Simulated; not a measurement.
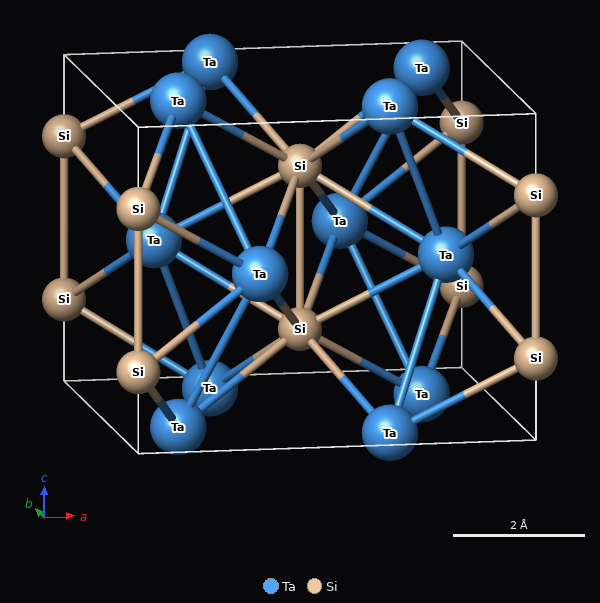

Fig. 1: The input geometry (ball-and-stick view of the cell 2 times as large as that of the calculation, set on its symmetry axes, seen slightly off an axis). Near neighbours in the crystal (not all of them lie inside the picture): Ta has 4 Si at 2.64 Å and 3 Ta at 2.86 to 2.96 Å; Si has 2 Si at 2.54 Å and 8 Ta at 2.64 Å.

**Ta₂Si: single-point calculation**

System: Ta₂Si (I4/mcm, 6 atoms in the cell).
Method: DFT, r2SCAN, plane waves, PAW, no spin polarisation.

The structure derives from a Materials Project entry. Some settings of this run were made unusual or wrong on purpose.

**The input**
```yaml
crystal:
  lattice:
    - [-3.096329768, 3.096329768, 2.5412555492]
    - [3.096329768, -3.096329768, 2.5412555492]
    - [3.096329768, 3.096329768, -2.5412555492]
  atoms:
    - { symbol: Ta, position: [0.6633159261, 0.8366840739, 0.5] }
    - { symbol: Ta, position: [0.8366840739, 0.3366840739, 0.1733681477] }
    - { symbol: Ta, position: [0.3366840739, 0.1633159261, 0.5] }
    - { symbol: Ta, position: [0.1633159261, 0.6633159261, 0.8266318523] }
    - { symbol: Si, position: [0.25, 0.25, 0.0] }
    - { symbol: Si, position: [0.75, 0.75, 0.0] }
basis:
  ecutwfc: 500
kpoints:
  mp_grid: { grid: [10, 10, 10] }
hamiltonian:
  xc: r2scan
scf:
  occupations: { method: gaussian, width: 0.1 }
  convergence: { dr2_threshold: 1.0e-16 }
  max_iter: 80
output:
  forces: true
  eigenvalues: true
  stress: true
```

Run on 1 thread of Intel Xeon @ 2.90GHz (Ice Lake), 64 GiB of memory available, shared host.

Launched with:
```bash
dft run input.yaml --threads 1 --pin off --max-ram 2560MiB --backend cpu --events-out ev --progress --plain --runs-dir out
```

**Output**
```
Engine: dft, x86_64-unknown-linux-gnu
Pseudopotentials: kind: paw
Pseudopotential: Ta, paw, valence charge 13, recommended cutoff 500 eV (meta_gga), Ta.paw
Pseudopotential: Si, paw, valence charge 4, recommended cutoff 500 eV (meta_gga), Si.paw
Functional definition: r2SCAN
  parameter k0 = 0.174
  parameter k1 = 0.065
  parameter a1 = 4.9479
  exchange = r2scan_x(k0 = k0, k1 = k1, a1 = a1)
  correlation = r2scan_c
Crystal: 6 atoms, lattice volume = 97.455 Å³
Basis set: ecut = 500 eV, 2497 PW (Γ), exchange–correlation on 160×160×160 points (64 copies of the dense FFT grid, shifted against one another)
Bands: 36, of which v1, the nominal top of the filled ones, is band 30 counted from 1 (29 counted from 0)
Symmetry: 16 space group operations
Space group: I4/mcm (ITA 140), of the structure as read, at distance tolerance 4.6e-5 Å
k-points: 102 of 1000
Non-local potential: Ta, projectors of the file, l = 0: 3, l = 1: 2, l = 2: 2, l = 3: 1
Non-local potential: Si, projectors of the file, l = 0: 2, l = 1: 2, l = 2: 2
PAW form: soft (Blöchl's): semilocal exchange-correlation on the pseudo side does not see the compensation charge
PAW frozen core: Ta, regenerated for the run's functional (the file was generated under x = pbe(κ = 0.804, μ = 0.2195149727645171), c = pbe(β = 0.06672455060314922))
PAW frozen core: Si, regenerated for the run's functional (the file was generated under x = pbe(κ = 0.804, μ = 0.2195149727645171), c = pbe(β = 0.06672455060314922))
PAW one-centre angular grid: Ta, 590 points (default); XC on 160 Gauss nodes
PAW one-centre angular grid: Si, 302 points (default); XC on 160 Gauss nodes
Initial density: superposition of atomic densities (neutral atoms: chi_scale 0, normalization atom), corrected by the library's trained network
Initial wavefunctions: pseudopotential atomic-orbital guess
Functional: x = r2scan, c = r2scan; τ floored in thin density (d = 2e-4 eV/Å³)
SCF iter   1: F=—  HF=-41058.981606 eV  |F-HF|=—  |Δ(HF+E_count)|=         —  Δρ=5.79e-3  dr2=2.34e-2  dr2_τ=9.34e-2  ethr=1.77e-3  ⟨swp⟩=5.8  Hψ=15731  notcnv=0
preconditioner: auto → Kerker (q_TF=auto, 2.516 Å⁻¹)  [metal: Δε(μ)=0.003 eV  Ē_g=5.726 eV  σ=0.100 eV  W_gap=0.02  n_scr=18 (ndim 8)  ℏωp=19.9 eV  f_vac=0.000  D(μ)=3.10/eV (n_scr^D=16)]
SCF iter   2: F=—  HF=-41059.064193 eV  |F-HF|=—  |Δ(HF+E_count)|=   8.26e-2  Δρ=3.97e-3  dr2=9.63e-3  dr2_τ=7.60e-4  ethr=3.90e-5  ⟨swp⟩=2.0  Hψ=7029  notcnv=0
SCF iter   3: F=—  HF=-41059.066569 eV  |F-HF|=—  |Δ(HF+E_count)|=   2.38e-3  Δρ=4.46e-4  dr2=1.94e-4  dr2_τ=1.23e-4  ethr=1.60e-5  ⟨swp⟩=2.1  Hψ=5197  notcnv=0
SCF iter   4: F=—  HF=-41059.066604 eV  |F-HF|=—  |Δ(HF+E_count)|=   3.48e-5  Δρ=1.43e-4  dr2=1.58e-5  dr2_τ=9.97e-7  ethr=3.24e-7  ⟨swp⟩=2.3  Hψ=5716  notcnv=0
SCF iter   5: F=—  HF=-41059.066602 eV  |F-HF|=—  |Δ(HF+E_count)|=   1.50e-6  Δρ=2.44e-5  dr2=5.69e-7  dr2_τ=1.25e-7  ethr=2.63e-8  ⟨swp⟩=2.0  Hψ=5010  notcnv=0
SCF iter   6: F=—  HF=-41059.066602 eV  |F-HF|=—  |Δ(HF+E_count)|=   1.97e-7  Δρ=9.42e-6  dr2=6.15e-8  dr2_τ=4.62e-9  ethr=9.48e-10  ⟨swp⟩=2.5  Hψ=6143  notcnv=0
SCF iter   7: F=—  HF=-41059.066602 eV  |F-HF|=—  |Δ(HF+E_count)|=   2.04e-8  Δρ=1.39e-6  dr2=1.55e-9  dr2_τ=9.61e-11  ethr=1.03e-10  ⟨swp⟩=2.6  Hψ=6055  notcnv=0
SCF iter   8: F=—  HF=-41059.066602 eV  |F-HF|=—  |Δ(HF+E_count)|=  2.98e-10  Δρ=1.60e-7  dr2=2.90e-11  dr2_τ=2.83e-12  ethr=2.58e-12  ⟨swp⟩=2.4  Hψ=6009  notcnv=0
SCF iter   9: F=—  HF=-41059.066602 eV  |F-HF|=—  |Δ(HF+E_count)|=  7.28e-12  Δρ=3.18e-8  dr2=1.05e-12  dr2_τ=6.33e-14  ethr=4.83e-14 (applied; sched 1.00e-12)  ⟨swp⟩=2.3  Hψ=5969  notcnv=0  defer=97
SCF iter  10: F=—  HF=-41059.066602 eV  |F-HF|=—  |Δ(HF+E_count)|=  1.46e-11  Δρ=4.95e-9  dr2=1.38e-14  dr2_τ=3.24e-15  ethr=1.75e-15 (applied; sched 1.00e-12)  ⟨swp⟩=2.4  Hψ=6355  notcnv=0  defer=97
SCF iter  11: F=—  HF=-41059.066602 eV  |F-HF|=—  |Δ(HF+E_count)|=    0.00e0  Δρ=9.37e-10  dr2=4.35e-16  dr2_τ=1.17e-16  ethr=2.31e-17 (applied; sched 1.00e-12)  ⟨swp⟩=2.1  Hψ=6296  notcnv=0  defer=97
SCF iter  12: F=-41059.066602 eV  HF=-41059.066602 eV  |F-HF|=4.37e-11  |Δ(HF+E_count)|=  2.18e-11  Δρ=1.96e-10  dr2=2.86e-17  dr2_τ=1.60e-18  ethr=1.00e-12  ⟨swp⟩=6.7  Hψ=8572  notcnv=0
SCF 1 converged in 12 iterations: F = -41059.066602 eV  dr2 = 2.86e-17
  greatest PAW one-centre occupation: 0.998 electrons in one spin orbital (limit 2), on the Ta atom at site 3 (counted from 0), in its partial waves of l = 0
```

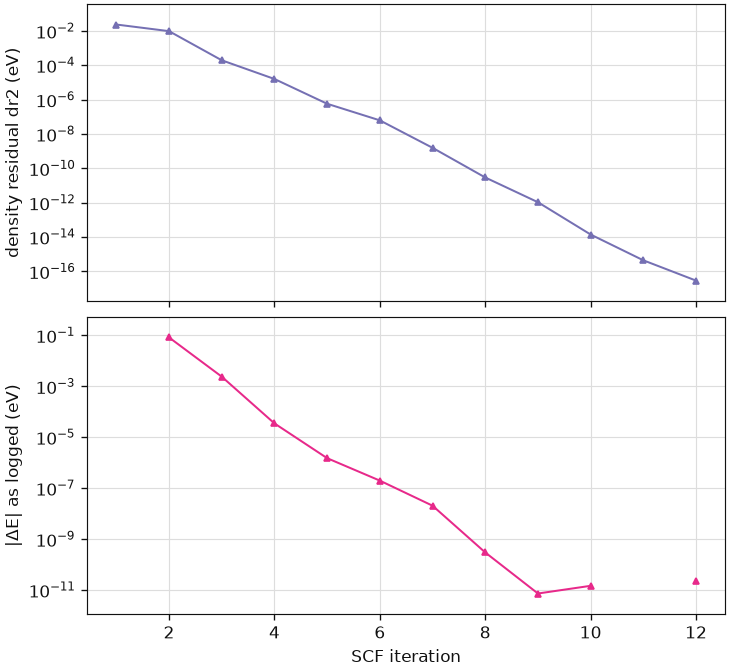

Fig. 2: Convergence of the self-consistent field: density residual dr2 and size of the energy change against the SCF iteration. The residual falls at every step.

```
SCF converged after 12 iterations
Free energy (F): -41059.066602 eV
Harris-Foulkes:  -41059.066602 eV  (|F-HF|=4.37e-11)
Internal energy: -41059.051310 eV  (E = F + TS)
E sigma→0 (E₀):  -41059.058956 eV
Entropy (-TS):   -0.015292 eV (-2.549 meV/atom)
Fermi energy:    17.271979 eV
--- Per-component energies (eV) ---
  E_band       = -487.348857
  E_kinetic    = 1554.166517
  E_local      = -2514.025745  (includes V_loc(G=0)·N_el)
  E_nonlocal   = 105.951908
  E_hartree    = 899.528918
  E_xc         = -925.275654
  E_vxc        = -993.885664  (∫ρ·V_xc dr)
  E_paw        = -34730.877927  (= ΣΔE_a)
  E_vpaw       = -487.155218  (= ΣTr[D̂ρ^β])
  E_aug_tail   = 0.000339  (compensation charges beyond the density's cutoff)
  E_vtau       = 48.541170  (kinetic-family band-sum trace: ∫τ·v_τ [+ j·A + Jᵃ·Aᵃ] dr)
  E_ewald      = -5445.341679
  E_core_change = -3.177987  (= ΣΔE_core)
  E_smearing   = -0.015292  (= −TS)
  E_closure    = 0.000000  (closes the sum)
  Σ components = -41059.066602   (vs F -41059.066602, Δ=0.00e0)
--- Forces (eV/Å), atoms counted from 1 ---
  atom   1  Ta    -0.04810171     0.04810171    -0.00000000
  atom   2  Ta    -0.04810171    -0.04810171     0.00000000
  atom   3  Ta     0.04810171    -0.04810171    -0.00000000
  atom   4  Ta     0.04810171     0.04810171     0.00000000
  atom   5  Si     0.00000000     0.00000000     0.00000000
  atom   6  Si    -0.00000000     0.00000000     0.00000000
  max |Σ_I F_I| component: 1.39e-17 eV/Å
--- Stress (GPa, compression-positive) ---
       -3.079940       0.000000       0.000000
        0.000000      -3.079940      -0.000000
        0.000000       0.000000      -3.576176
  P = ⅓ Tr σ = -3.2454 GPa (-32.454 kbar)
--- Band table (eV; the first three rows and the last of 102) ---
  k-point 0: bands = ["-52.4568", "-52.4170", "-52.3738", "-52.3738", "-18.4999", "-18.4999", "-18.4978", "-18.4467", "-18.4467", "-18.4106", "-18.4050", "-18.2913", "-18.1712", "-17.9278", "-17.8998", "-17.8998", "4.6483", "9.5320", "11.9576", "12.2717", "12.7517", "12.7517", "14.5087", "14.5087", "14.5981", "14.5981", "14.6303", "15.0904", "17.5133", "17.5283", "18.2317", "18.7285", "18.7285", "18.9470", "18.9470", "19.0885"]
  k-point 1: bands = ["-52.4553", "-52.4169", "-52.3753", "-52.3738", "-18.5267", "-18.5004", "-18.4734", "-18.4575", "-18.4469", "-18.3974", "-18.3959", "-18.2975", "-18.1573", "-17.9306", "-17.9140", "-17.9004", "4.7343", "9.5859", "11.7514", "11.7888", "12.9632", "13.1668", "14.4001", "14.4255", "14.5292", "14.6078", "14.6802", "15.1133", "17.2832", "17.5543", "18.1270", "18.3358", "18.5813", "19.0758", "19.4235", "19.4851"]
  k-point 2: bands = ["-52.4513", "-52.4166", "-52.3796", "-52.3738", "-18.5402", "-18.4982", "-18.4822", "-18.4614", "-18.4475", "-18.3820", "-18.3616", "-18.3128", "-18.1232", "-17.9514", "-17.9391", "-17.9021", "4.9766", "9.7369", "11.1082", "11.4159", "13.2932", "13.3648", "14.1902", "14.4728", "14.6029", "14.6059", "14.8006", "14.9056", "17.0954", "17.6568", "17.8866", "17.9252", "18.1986", "19.4845", "19.9543", "20.2588"]
  k-point 101: bands = ["-52.4100", "-52.4100", "-52.4016", "-52.3998", "-18.6599", "-18.6126", "-18.4897", "-18.4089", "-18.4089", "-18.3237", "-18.2534", "-18.1909", "-18.0312", "-18.0312", "-18.0031", "-18.0031", "6.7492", "9.7329", "10.5970", "10.5970", "11.1808", "13.5033", "13.5033", "13.7662", "14.9288", "15.7608", "16.1594", "16.1767", "16.2208", "16.2208", "17.0941", "17.6269", "18.0528", "18.0528", "20.1240", "20.8210"]
```

**What the run reported**

```tsv
quantity	value
outcome	converged
space group (tolerance 0.01 Å)	I4/mcm (140)
electrons treated	60
free energy	−41059.0666 eV
Fermi energy	17.272 eV
gap on the k-point mesh	none (metallic)
pressure	−3.25 GPa
largest force (length of the vector)	0.068 eV/Å
wall time	42 s
peak memory	0.89 GiB
```

**Notes**

A setting was made wrong on purpose: an extremely tight threshold (`scf.convergence.dr2_threshold`). The threshold was met all the same, at the cost of more iterations.
